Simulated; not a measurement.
```yaml
crystal:
  lattice:
    - [0.00000, -3.87409, 0.00000]
    - [0.00000, 0.00000, 5.01034]
    - [-3.88994, 0.00000, 0.00000]
  atoms:
    - { symbol: Sn, position: [0.50000, 0.22723, 0.05817] }
    - { symbol: Sn, position: [0.00000, 0.77277, 0.55817] }
    - { symbol: O, position: [0.00000, 0.03216, 0.94183] }
    - { symbol: O, position: [0.50000, 0.96784, 0.44183] }
```

Space group Pmn2₁; changed on purpose from its base cell (strained and moved within a subgroup); not relaxed (largest force 1.7 eV/Å); computed pressure about 3 GPa in this cell.

Level of theory: DFT PBEsol, scalar-relativistic, plane waves, PAW.

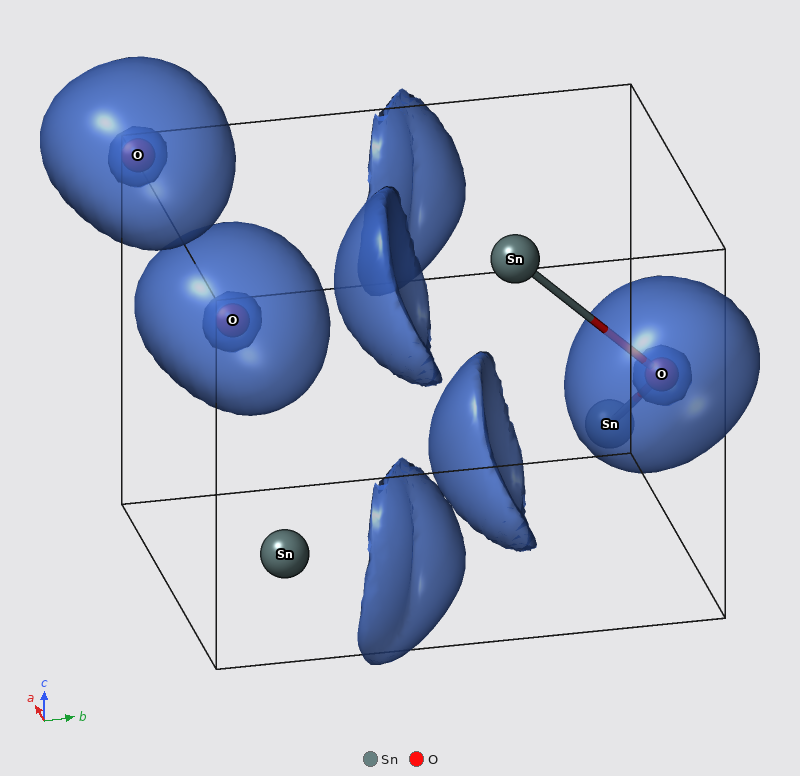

SnO. Isosurface of the electron localisation function at 0.6 (blue), seen at an oblique angle. Only the valence region is drawn (cores and ρ < 0.01 e/Å³ removed). Sticks mark near contacts.

### Identify the bonds, lone pairs and shells in this picture.

The surface consists of two lobes on Sn, pointing away from the bonds (lone pairs) and two regions wrapped around O (the valence shell of each), counted in one cell of 4 atoms. Regions shared between cells count once. Profiles from the grid: Sn–O (1.98 Å): the ELF peaks at about 0.80 in the valence shell of O, 0.6 Å from its nucleus, and is about 0.25 at the midpoint; no shared electron pair shows on this line. Sn–O (2.22 Å): the ELF peaks at about 0.85 in the valence shell of O, 0.6 Å from its nucleus, and is about 0.20 at the midpoint: no localised pair shows between them.

### Metal or insulator at this level of theory?

It is gapped, with a Kohn–Sham gap of 0.78 eV at the computed k-points, an upper bound to the gap of this method.

Cost: the PBEsol single point behind this (4 atoms in its input) took 66 s of wall time on one thread (processor not recorded). The command was `dft run input.yaml --threads 1 --pin off --max-ram 1331MiB --backend cpu --events-out ev --progress --plain --runs-dir out`. The program was a development build.
